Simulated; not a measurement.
**Run report: HfS, single-point calculation (part 2 of 2)**

HfS (slab, 10 atoms in the cell); DFT PBEsol, scalar-relativistic, plane waves, PAW, no spin polarisation; cutoff 420 eV, 11×8×1 k-mesh, Gaussian smearing of 0.1 eV. The structure derives from a Materials Project entry. It belongs to a series of runs on one base structure; here: (1 0 1) slab cut from the bulk.

Geometry of the input (Å; fractional positions):
```
3.3584  0.0000  0.0000
-1.6792  4.4800  0.0000
0.0000  0.0000  24.2175
Hf 0.7107  0.4215  0.3097
S  0.9959  0.9917  0.3249
Hf 0.4215  0.8430  0.4010
S  0.7066  0.4132  0.4163
Hf 0.1322  0.2644  0.4924
S  0.4173  0.8347  0.5076
Hf 0.8430  0.6859  0.5837
S  0.1281  0.2562  0.5990
Hf 0.5537  0.1074  0.6751
S  0.8388  0.6777  0.6903
```

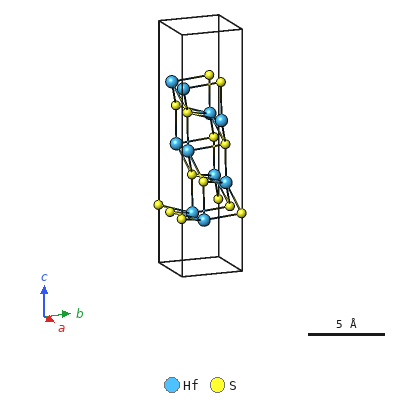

*The input geometry (ball-and-stick view of the 2 × 1 repeat of the cell, with the vacuum cut short, seen slightly off an axis). An atom can appear more than once, as a periodic image.*

**Output, continued**
```
--- Stress (GPa, compression-positive) ---
       -1.665660       0.000166       0.001081
        0.000166      -2.487312      -0.025786
        0.001081      -0.025786      -0.721486
  P = ⅓ Tr σ = -1.6248 GPa (-16.248 kbar)
--- Band table (eV; the first three rows and the last of 45) ---
  k-point 0: bands = ["-56.1061", "-55.9022", "-55.5620", "-55.5445", "-55.5079", "-24.9575", "-24.8562", "-24.7578", "-24.5530", "-24.5025", "-24.4598", "-24.4378", "-24.4185", "-24.3811", "-24.3422", "-24.2408", "-24.1257", "-24.1126", "-24.0997", "-24.0760", "-9.2669", "-8.6406", "-7.9829", "-7.6529", "-7.1704", "-6.1409", "-6.1285", "-6.0908", "-6.0727", "-6.0632", "-6.0135", "-6.0101", "-5.9284", "-5.9235", "-5.8845", "-5.8728", "-5.8585", "-5.8132", "-5.8031", "-5.5501", "-5.5462", "-5.5459", "-5.5414", "-5.5380", "-5.5368", "-5.5333", "-5.5326", "-5.5279", "-5.5222", "-5.5023", "-5.4953", "-5.4951", "-5.4928", "-5.4889", "-5.4882", "-5.4787", "-5.4699", "-5.4696", "-5.4533", "-5.4397", "-0.1583", "-0.0131", "0.5381", "0.7658", "1.2167", "1.5738", "1.9054", "1.9062", "2.2276", "2.4423", "2.7148", "2.8633", "2.8978", "3.0284", "3.9727", "4.2431", "5.2339", "5.6173", "5.7787", "6.0876", "6.7159", "7.4357", "7.6588", "8.2595", "8.2672", "8.4998", "8.8313", "9.1111", "9.1466", "9.3519", "9.3927", "9.7153", "9.8723", "10.0087", "10.2431", "10.3621"]
  k-point 1: bands = ["-56.1060", "-55.9022", "-55.5616", "-55.5447", "-55.5081", "-24.9585", "-24.8611", "-24.7599", "-24.5594", "-24.5142", "-24.4602", "-24.4382", "-24.4155", "-24.3854", "-24.3338", "-24.2404", "-24.1295", "-24.1092", "-24.0992", "-24.0726", "-9.1657", "-8.5556", "-7.9329", "-7.6393", "-7.1302", "-6.1417", "-6.1268", "-6.0909", "-6.0727", "-6.0631", "-6.0157", "-6.0106", "-5.9286", "-5.9235", "-5.8830", "-5.8728", "-5.8581", "-5.8137", "-5.8047", "-5.5521", "-5.5474", "-5.5468", "-5.5406", "-5.5388", "-5.5373", "-5.5329", "-5.5328", "-5.5271", "-5.5213", "-5.5049", "-5.4961", "-5.4953", "-5.4930", "-5.4892", "-5.4862", "-5.4802", "-5.4705", "-5.4697", "-5.4517", "-5.4398", "-0.4085", "-0.2907", "0.2796", "0.7793", "1.1477", "1.5586", "1.9583", "1.9943", "2.3204", "2.5211", "2.6997", "2.8345", "2.9494", "3.0777", "4.0552", "4.3731", "5.2420", "5.6493", "5.8172", "6.1699", "6.7424", "7.4190", "7.6517", "7.8003", "8.4749", "8.5040", "8.6823", "8.9487", "8.9559", "9.4048", "9.5299", "9.6397", "9.8751", "9.9763", "10.1417", "10.1936"]
  k-point 2: bands = ["-56.1060", "-55.9021", "-55.5606", "-55.5453", "-55.5085", "-24.9612", "-24.8729", "-24.7654", "-24.5751", "-24.5355", "-24.4612", "-24.4392", "-24.4095", "-24.3985", "-24.3160", "-24.2391", "-24.1370", "-24.1013", "-24.0986", "-24.0657", "-8.8858", "-8.3287", "-7.8327", "-7.6209", "-7.0321", "-6.1423", "-6.1239", "-6.0911", "-6.0726", "-6.0629", "-6.0222", "-6.0119", "-5.9291", "-5.9237", "-5.8779", "-5.8727", "-5.8568", "-5.8150", "-5.8107", "-5.5558", "-5.5502", "-5.5477", "-5.5406", "-5.5405", "-5.5382", "-5.5335", "-5.5311", "-5.5254", "-5.5212", "-5.5107", "-5.4989", "-5.4955", "-5.4936", "-5.4894", "-5.4854", "-5.4821", "-5.4700", "-5.4698", "-5.4496", "-5.4399", "-0.9438", "-0.6655", "-0.1964", "0.3633", "1.1666", "1.4552", "1.8627", "2.2403", "2.4276", "2.5417", "2.7339", "3.0231", "3.0570", "3.1987", "4.2737", "4.6544", "5.1626", "5.5728", "5.9245", "6.5122", "6.8326", "7.1883", "7.3940", "7.7156", "8.1232", "8.5565", "8.6314", "8.8404", "8.8608", "9.0854", "9.3264", "9.6694", "9.8733", "10.0580", "10.1095", "10.1827"]
  k-point 44: bands = ["-56.0972", "-55.8925", "-55.5494", "-55.5366", "-55.4994", "-24.9339", "-24.8335", "-24.7235", "-24.7165", "-24.7085", "-24.5296", "-24.4800", "-24.4350", "-24.4082", "-24.3710", "-24.3634", "-24.2877", "-24.2289", "-24.1848", "-24.1535", "-7.8338", "-7.7140", "-7.6457", "-7.3289", "-6.6506", "-6.1372", "-6.1317", "-6.0948", "-6.0791", "-6.0479", "-6.0196", "-5.9888", "-5.9179", "-5.9123", "-5.8827", "-5.8736", "-5.8543", "-5.8213", "-5.7661", "-5.5535", "-5.5481", "-5.5427", "-5.5366", "-5.5331", "-5.5299", "-5.5283", "-5.5217", "-5.5161", "-5.5106", "-5.5063", "-5.4970", "-5.4927", "-5.4859", "-5.4807", "-5.4790", "-5.4764", "-5.4642", "-5.4587", "-5.4483", "-5.4371", "-0.9120", "-0.4899", "-0.3450", "0.0278", "0.2669", "0.5260", "0.8873", "1.3604", "1.7251", "1.8006", "2.0738", "2.1772", "2.4940", "2.7855", "3.1343", "5.0770", "5.7101", "5.8369", "6.0722", "6.7263", "7.2079", "7.6452", "7.9141", "8.2025", "8.5731", "9.0305", "9.1753", "9.3449", "9.6044", "10.1930", "10.3816", "10.4918", "10.7214", "10.8969", "11.0642", "11.1823"]
```

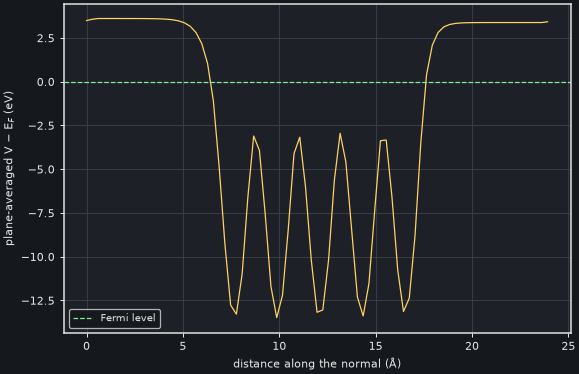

*Plane average of the electrostatic potential energy of an electron across the cell, from the Fermi level.*

The vacuum level lies 3.38 eV above the Fermi level on the upper side and 3.61 eV on the lower.

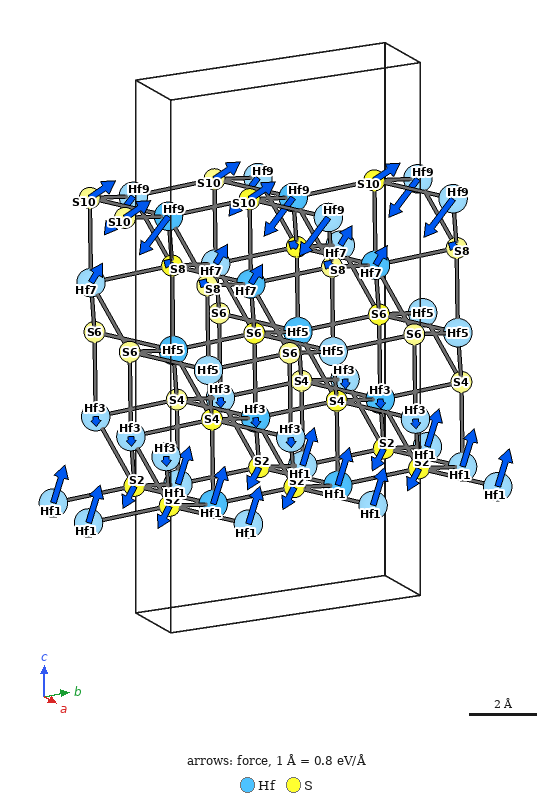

*Forces on the atoms as blue arrows (ball-and-stick view of the 1 × 2 repeat of the cell, with the vacuum cut short, seen slightly off an axis; neighbours outside the cell are drawn fainter; atoms are numbered from 1 in the order of the input); the smallest are left out.*

The largest act on Hf9 (1.18 eV/Å); Hf1 (0.97 eV/Å); S10 (0.77 eV/Å); S2 (0.63 eV/Å), among others. The geometry is not a stationary point of this energy.

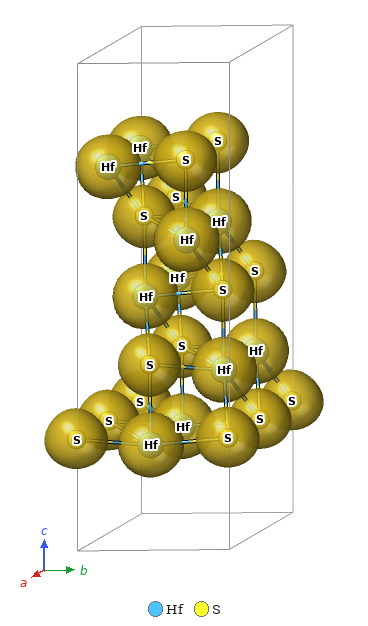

*Isosurface of the valence pseudo-density at 0.6 e/Å³ (yellow), seen slightly off an axis. Sticks mark near contacts.*

At this value the density breaks into separate islands; it holds about 80 % of the electrons treated as valence (semicore included). It is pinched off along the Hf–S (2.58 Å) contacts. On the grid the lowest density along these lines, outside the cores, is 0.38 e/Å³ (Hf–S, 2.58 Å). In a PAW calculation such maps are meaningful between the atoms, not at the nuclei.

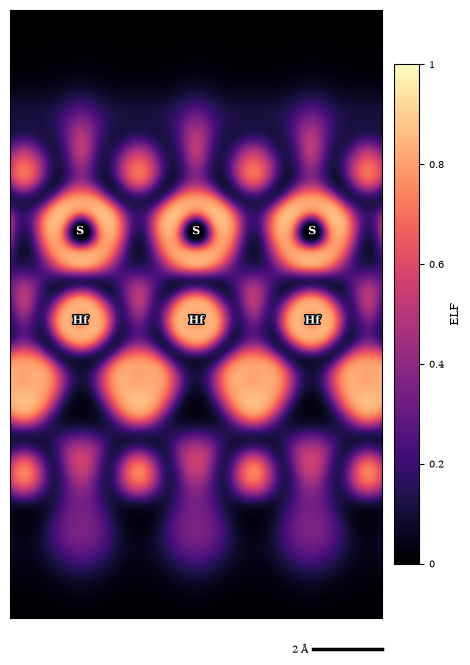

*Electron localisation function on the (010) plane of the calculation cell, a cut from vacuum to vacuum.*

Hf–S (2.58 Å): the ELF is about 0.30 at the midpoint (a polar contact without a shared pair, in a metal). The strong features right at Hf lie inside the PAW spheres (semicore, d or f shells) and say nothing about bonding.

**Results in brief**

```tsv
quantity	value
outcome	converged
electrons treated	160
free energy	−82427.4589 eV
work function, top face	3.38 eV
work function, bottom face	3.61 eV
Fermi energy	6.743 eV
gap on the k-point mesh	none (metallic)
work function (upper face)	3.38 eV
largest force (length of the vector)	1.179 eV/Å
wall time	4.9 min
peak memory	1.2 GiB
```

**Notes**

Warnings of the run: the k-point mesh lowers the symmetry that the run can use; the exchange-correlation potential is rough where the density is thin. Spin–orbit coupling is left out, which matters for Hf.

Hardware used: one thread of Intel Xeon at 2.7 GHz. The host was shared, and the program was a development build.
